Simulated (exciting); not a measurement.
# WC: 7 runs along one coordinate

System: WC (2 atoms in the cell).
Method: Kohn-Sham DFT of a periodic cell, PBEsol, all-electron LAPW+lo, shipped species files, no spin polarisation (exciting sodium).

The 7 runs differ only in the geometry, by an even scaling of the cell at fixed fractional positions. The structure derives from a Materials Project entry.

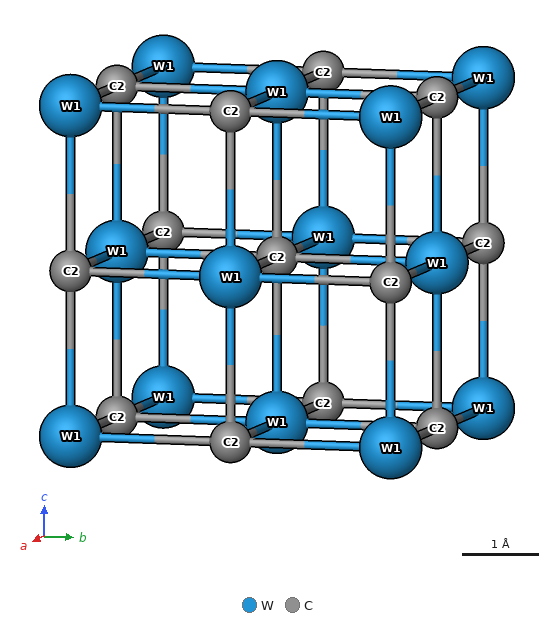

Figure 1. The structure of run 4 (ball-and-stick view of the cell 4 times as large as that of the calculation, set on its symmetry axes, seen slightly off an axis; atoms are numbered from 1 in the order of the input).

## Input of run 4
```
<input>
  <title>WC</title>
  <structure speciespath="./" tshift="false">
    <crystal scale="1">
      <basevect>0.000000000000 4.143572237849 4.143572237849</basevect>
      <basevect>4.143572237849 0.000000000000 4.143572237849</basevect>
      <basevect>4.143572237849 4.143572237849 0.000000000000</basevect>
    </crystal>
    <species speciesfile="W.xml" rmt="2.3">
      <atom coord="0.000000000000 0.000000000000 0.000000000000"/>
    </species>
    <species speciesfile="C.xml" rmt="1.45">
      <atom coord="0.500000000000 0.500000000000 0.500000000000"/>
    </species>
  </structure>
  <groundstate do="fromscratch" ngridk="10 10 10" rgkmax="7.5" gmaxvr="14" lmaxapw="10" lmaxmat="10" lmaxvr="8" xctype="GGA_PBE_SOL" stype="Fermi Dirac" swidth="0.00183747" nempty="14" ValenceRelativity="iora*" epsengy="1e-05" epspot="1e-05" maxscl="60" tforce="true" outputlevel="normal"/>
</input>
```

Command:
```bash
OMP_NUM_THREADS=1 exciting_smp
```

Lattice vectors (Å) and fractional positions of run 4:
```
   0.000000    2.192684    2.192684
   2.192684    0.000000    2.192684
   2.192684    2.192684    0.000000
W   0.000000  0.000000  0.000000
C   0.500000  0.500000  0.500000
```

Run 3 has the same physical settings and fractional positions; its lattice vectors (Å) are:
```
   0.000000    2.177968    2.177968
   2.177968    0.000000    2.177968
   2.177968    2.177968    0.000000
```

## Results, with one run withheld

```csv
run,volume per atom (Å³),"free energy per atom, from the lowest run given (meV)"
1,9.910,13.03
2,10.120,0.00
3,10.331,?
4,10.542,6.64
5,10.753,24.09
6,10.964,49.77
7,11.175,82.68
```

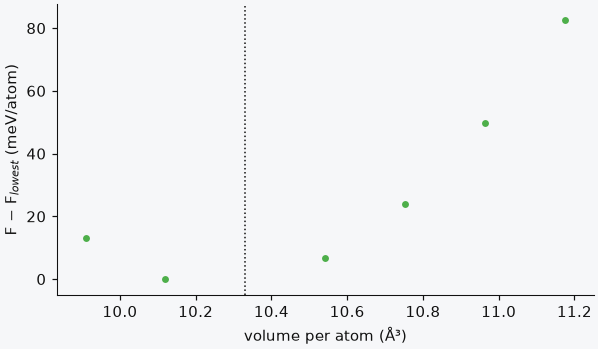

Figure 2. Free energy per atom of the runs given; the dotted line marks run 3.

What should run 3 give?

A cubic polynomial in V^(−2/3) (the Birch–Murnaghan form), fitted to the 6 runs given, misses them by at most 0.03 meV per atom. With x = V^(−2/3) − 0.20774 Å⁻², it reads F = 7.8672 − 5037.1 x + 6.1786e+05 x² + 5.6683e+05 x³ (meV per atom). At run 3 it gives −1.77 meV per atom, and the run itself gives −1.77. The fit has its minimum at 10.260 Å³ per atom, where V d²F/dV² gives 389 GPa: the bulk modulus at this level, since symmetry fixes the shape and the positions.

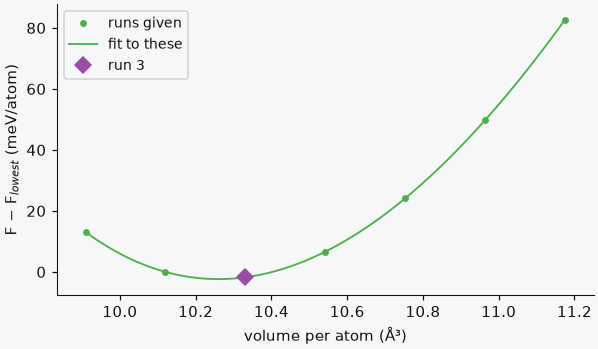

Figure 3. The fit and the withheld run.

## Some lines of the output (run 3)
```
[...]
 DOS at Fermi energy (states/Ha/cell)       :        20.00681970
 Absolute change in total energy   (target) :  0.126039E-02  ( 0.100000E-04)
 Total energy                               :    -16199.33703979
 DOS at Fermi energy (states/Ha/cell)       :        20.00692810
 Absolute change in total energy   (target) :  0.282055E-04  ( 0.100000E-04)
 Total energy                               :    -16199.33704720
 Fermi energy                               :         0.62697554
 DOS at Fermi energy (states/Ha/cell)       :        20.00691995
 Absolute change in total energy   (target) :  0.740690E-05  ( 0.100000E-04)
 Total energy                               :    -16199.33704388
 DOS at Fermi energy (states/Ha/cell)       :        20.00691528
 Absolute change in total energy   (target) :  0.332012E-05  ( 0.100000E-04)
 Total energy                               :    -16199.33704374
 DOS at Fermi energy (states/Ha/cell)       :        20.00691429
```

Notes: Spin–orbit coupling is left out, which matters for W.

Wall time of the runs with 2 atoms in the input: PBEsol equation of state (6 runs), 1.9 to 2.3 min each; PBEsol single point, 2.1 min. They ran on one thread of Intel Xeon Platinum 8488C (Sapphire Rapids). The times give a sense of scale, and aren't a controlled comparison. The hosts were shared, so the times are rough.
